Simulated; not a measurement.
## A series of single points on Ti3C2

System: Ti3C2 (P-3m1, 10 atoms in the cell).
Method: DFT r2SCAN, scalar-relativistic, plane waves, PAW, no spin polarisation.

The 5 runs differ only in the geometry, by a shift of atoms along one path in a fixed cell. The shift s is measured from run 3: C8 moves along the Cartesian direction (0.00, 0.00, −1.00), and Ti1, Ti2, Ti3, Ti4, C7, C9 and C10 with it in fixed proportion. The structure derives from a Materials Project entry.

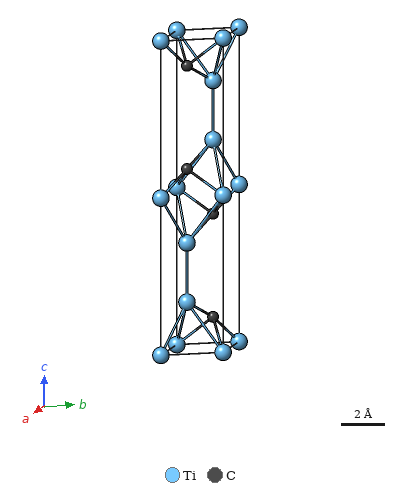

Figure 1. The structure of run 3 (ball-and-stick view of the cell of the calculation, seen slightly off an axis). An atom can appear more than once, as a periodic image.

**Input of run 3**
```yaml
crystal:
  lattice:
    - [3.0640472959, 0.0, 0.0]
    - [-1.5320236479, 2.6535427966, 0.0]
    - [0.0, 0.0, 15.1185181982]
  atoms:
    - { symbol: Ti, position: [0.3333333333, 0.6666666667, 0.8452704359] }
    - { symbol: Ti, position: [0.6666666667, 0.3333333333, 0.3431217819] }
    - { symbol: Ti, position: [0.6666666667, 0.3333333333, 0.1547295641] }
    - { symbol: Ti, position: [0.3333333333, 0.6666666667, 0.6568782181] }
    - { symbol: Ti, position: [0.0, 0.0, 0.0] }
    - { symbol: Ti, position: [0.0, 0.0, 0.5] }
    - { symbol: C, position: [0.6666666667, 0.3333333333, 0.9067214251] }
    - { symbol: C, position: [0.3333333333, 0.6666666667, 0.4216038359] }
    - { symbol: C, position: [0.6666666667, 0.3333333333, 0.5783961641] }
    - { symbol: C, position: [0.3333333333, 0.6666666667, 0.0932785749] }
basis:
  ecutwfc: 500
kpoints:
  mp_grid: { grid: [12, 12, 4] }
hamiltonian:
  xc: r2scan
scf:
  occupations: { method: gaussian, width: 0.15 }
output:
  forces: true
  stress: true
  eigenvalues: true
```

Command:
```bash
dft run input.yaml --threads 2 --pin off --max-ram 5120MiB --backend cpu --events-out ev --progress --plain --runs-dir out
```

Run 4 differs from it as follows:
```diff
-    - { symbol: Ti, position: [0.3333333333, 0.6666666667, 0.8452704359] }
-    - { symbol: Ti, position: [0.6666666667, 0.3333333333, 0.3431217819] }
-    - { symbol: Ti, position: [0.6666666667, 0.3333333333, 0.1547295641] }
-    - { symbol: Ti, position: [0.3333333333, 0.6666666667, 0.6568782181] }
+    - { symbol: Ti, position: [0.3333333333, 0.6666666667, 0.8445542179] }
+    - { symbol: Ti, position: [0.6666666667, 0.3333333333, 0.3438379999] }
+    - { symbol: Ti, position: [0.6666666667, 0.3333333333, 0.1554457821] }
+    - { symbol: Ti, position: [0.3333333333, 0.6666666667, 0.6561620001] }
-    - { symbol: C, position: [0.6666666667, 0.3333333333, 0.9067214251] }
-    - { symbol: C, position: [0.3333333333, 0.6666666667, 0.4216038359] }
-    - { symbol: C, position: [0.6666666667, 0.3333333333, 0.5783961641] }
-    - { symbol: C, position: [0.3333333333, 0.6666666667, 0.0932785749] }
+    - { symbol: C, position: [0.6666666667, 0.3333333333, 0.9116822287] }
+    - { symbol: C, position: [0.3333333333, 0.6666666667, 0.4166430323] }
+    - { symbol: C, position: [0.6666666667, 0.3333333333, 0.5833569677] }
+    - { symbol: C, position: [0.3333333333, 0.6666666667, 0.0883177713] }
```

**Results, with one run withheld**

| run | shift s of C8 (Å) | free energy per atom, from the lowest run given (meV) | pressure (GPa) | force along the path (eV/Å) |
| --- | --- | --- | --- | --- |
| 1 | −0.1125 | 159.91 | 5.20 | 18.654 |
| 2 | −0.0750 | 95.37 | 3.65 | 15.748 |
| 3 | 0.0000 | 0.00 | 1.34 | 9.624 |
| 4 | 0.0750 | ? | ? | ? |
| 5 | 0.2625 | 41.94 | 2.36 | −12.730 |

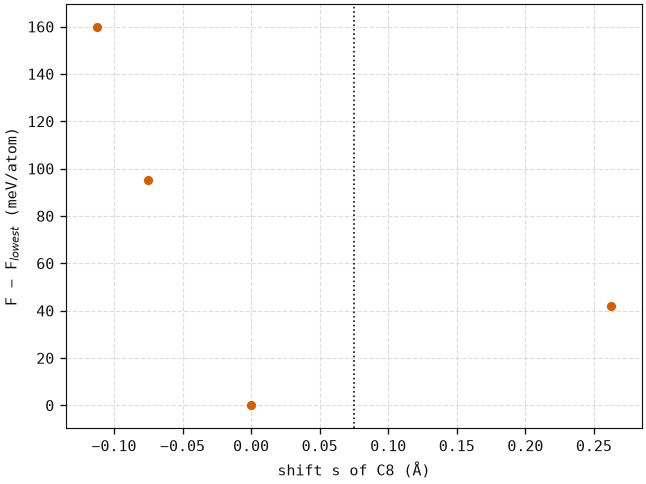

Figure 2. Free energy per atom of the runs given; the dotted line marks run 4.

Estimate the energy of run 4 from the others.

A quadratic polynomial in the coordinate, fitted to the 4 runs given, misses them by at most 0.40 meV per atom. With x = s − 0.0188, it reads F = −16.154 − 789.17 x + 4216.3 x² (meV per atom). At run 4 it gives −47.19 meV per atom, and the run itself gives −48.34. The slope of the fit gives a force −dF/ds of 3.153 eV/Å along the path (summed over the atoms that move), and the printed forces give 3.236 eV/Å. The fit has its minimum at s = 0.1124 Å.

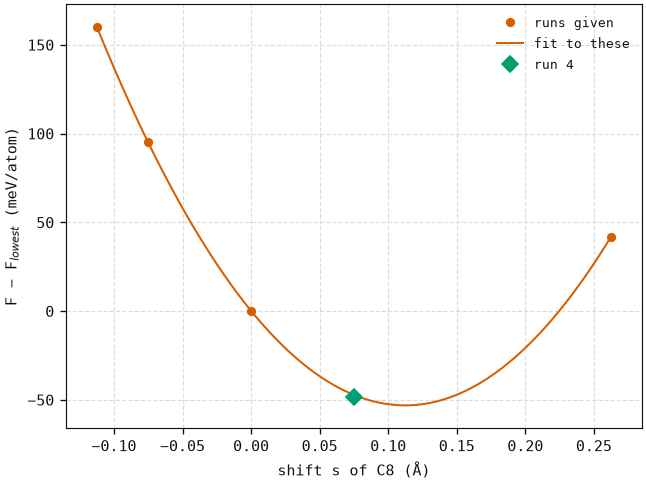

Figure 3. The fit and the withheld run.

**Output, shortened to warnings, some set-up lines, iterations and results (run 4)**
```
Basis set: ecut = 500 eV, 3151 PW (Γ), exchange–correlation on 96×96×480 points (64 copies of the dense FFT grid, shifted against one another)
Symmetry: 12 space group operations
k-points: 69 of 576
Initial density: superposition of atomic densities (neutral atoms: chi_scale 0, normalization atom), corrected by the library's trained network
[...]
SCF iter   1: F=—  HF=-16040.863591 eV  |F-HF|=—  |Δ(HF+E_count)|=         —  Δρ=1.73e-2  dr2=3.87e-1  dr2_τ=6.44e-1  ethr=1.77e-3  ⟨swp⟩=4.7  Hψ=14396  notcnv=0
SCF iter   2: F=—  HF=-16041.076387 eV  |F-HF|=—  |Δ(HF+E_count)|=   2.13e-1  Δρ=6.29e-3  dr2=3.85e-2  dr2_τ=6.51e-3  ethr=4.40e-4  ⟨swp⟩=3.0  Hψ=7900  notcnv=0  defer=173
SCF iter   3: F=—  HF=-16041.084630 eV  |F-HF|=—  |Δ(HF+E_count)|=   8.24e-3  Δρ=3.66e-3  dr2=1.39e-2  dr2_τ=7.08e-4  ethr=4.38e-5  ⟨swp⟩=2.0  Hψ=4395  notcnv=0  defer=173
SCF iter   4: F=—  HF=-16041.089930 eV  |F-HF|=—  |Δ(HF+E_count)|=   5.30e-3  Δρ=2.19e-3  dr2=1.24e-2  dr2_τ=4.81e-4  ethr=1.58e-5  ⟨swp⟩=2.0  Hψ=4837  notcnv=0  defer=173
SCF iter   5: F=—  HF=-16041.089882 eV  |F-HF|=—  |Δ(HF+E_count)|=   4.76e-5  Δρ=6.74e-4  dr2=1.14e-3  dr2_τ=3.72e-5  ethr=1.41e-5  ⟨swp⟩=2.0  Hψ=4183  notcnv=0  defer=173
SCF iter   6: F=—  HF=-16041.089911 eV  |F-HF|=—  |Δ(HF+E_count)|=   2.84e-5  Δρ=5.39e-4  dr2=6.53e-4  dr2_τ=2.75e-5  ethr=1.30e-6  ⟨swp⟩=2.0  Hψ=4751  notcnv=0  defer=173
SCF iter   7: F=—  HF=-16041.089870 eV  |F-HF|=—  |Δ(HF+E_count)|=   4.05e-5  Δρ=1.59e-4  dr2=7.69e-5  dr2_τ=1.87e-6  ethr=7.42e-7  ⟨swp⟩=2.0  Hψ=4318  notcnv=0  defer=173
SCF iter   8: F=—  HF=-16041.089780 eV  |F-HF|=—  |Δ(HF+E_count)|=   8.95e-5  Δρ=7.13e-5  dr2=2.16e-5  dr2_τ=1.90e-7  ethr=8.74e-8  ⟨swp⟩=2.1  Hψ=4416  notcnv=0  defer=173
SCF iter   9: F=—  HF=-16041.089779 eV  |F-HF|=—  |Δ(HF+E_count)|=   1.34e-6  Δρ=4.92e-5  dr2=6.95e-6  dr2_τ=2.62e-7  ethr=2.45e-8  ⟨swp⟩=2.0  Hψ=4590  notcnv=0  defer=173
SCF iter  10: F=—  HF=-16041.089778 eV  |F-HF|=—  |Δ(HF+E_count)|=   6.65e-7  Δρ=1.07e-5  dr2=6.46e-7  dr2_τ=1.31e-8  ethr=7.90e-9  ⟨swp⟩=2.0  Hψ=4547  notcnv=0  defer=173
SCF iter  11: F=—  HF=-16041.089778 eV  |F-HF|=—  |Δ(HF+E_count)|=   1.60e-8  Δρ=5.64e-6  dr2=1.51e-7  dr2_τ=3.35e-9  ethr=7.34e-10  ⟨swp⟩=2.0  Hψ=4633  notcnv=0  defer=173
SCF iter  12: F=-16041.089778 eV  HF=-16041.089778 eV  |F-HF|=5.34e-9  |Δ(HF+E_count)|=   2.59e-9  Δρ=1.69e-6  dr2=8.07e-9  dr2_τ=2.94e-10  ethr=1.14e-10  ⟨swp⟩=10.3  …
SCF 1 converged in 12 iterations: F = -16041.089778 eV  dr2 = 8.07e-9
SCF converged after 12 iterations
Free energy (F): -16041.089778 eV
Harris-Foulkes:  -16041.089778 eV  (|F-HF|=5.34e-9)
Internal energy: -16041.061619 eV  (E = F + TS)
E sigma→0 (E₀):  -16041.075699 eV
Entropy (-TS):   -0.028159 eV (-2.816 meV/atom)
Fermi energy:    13.732272 eV
--- Per-component energies (eV) ---
  E_band       = -938.976048
  E_kinetic    = 2000.883058
  E_local      = -5727.802305  (includes V_loc(G=0)·N_el)
  E_nonlocal   = 141.023703
  E_hartree    = 2374.368957
  E_xc         = -755.154289
  E_vxc        = -1069.185129  (∫ρ·V_xc dr)
  E_paw        = -6739.667891  (= ΣΔE_a)
  E_vpaw       = -1101.171349  (= ΣTr[D̂ρ^β])
  E_aug_tail   = 0.000564  (compensation charges beyond the density's cutoff)
  E_vtau       = 68.534757  (kinetic-family band-sum trace: ∫τ·v_τ [+ j·A + Jᵃ·Aᵃ] dr)
  E_ewald      = -7333.093578
  E_core_change = -1.619838  (= ΣΔE_core)
  E_smearing   = -0.028159  (= −TS)
  E_closure    = -0.000000  (closes the sum)
  Σ components = -16041.089778   (vs F -16041.089778, Δ=0.00e0)
--- Forces (eV/Å), atoms counted from 1 ---
  atom   1  Ti     0.00000000    -0.00000000    -0.43578728
  atom   2  Ti    -0.00000000     0.00000000     0.42331738
  atom   3  Ti    -0.00000000     0.00000000     0.43578728
  atom   4  Ti     0.00000000    -0.00000000    -0.42331738
  atom   5  Ti     0.00000000     0.00000000     0.00000000
  atom   6  Ti     0.00000000     0.00000000     0.00000000
  atom   7  C      0.00000000     0.00000000     0.73604828
  atom   8  C      0.00000000    -0.00000000    -0.75799185
  atom   9  C     -0.00000000     0.00000000     0.75799185
  atom  10  C      0.00000000    -0.00000000    -0.73604828
  max |Σ_I F_I| component: 3.33e-16 eV/Å
--- Stress (GPa, compression-positive) ---
        0.197502       0.000000      -0.000000
        0.000000       0.197502      -0.000000
       -0.000000      -0.000000       0.104773
  P = ⅓ Tr σ = 0.1666 GPa (1.666 kbar)
```

Run times: 5 timed runs behind this (r2SCAN single point; inputs of 10 atoms) took 21 to 23 s of wall time each (median 22 s), on 2 threads of AMD EPYC 7R43 (Zen 3). The hosts were shared with other jobs. The program was a development build.
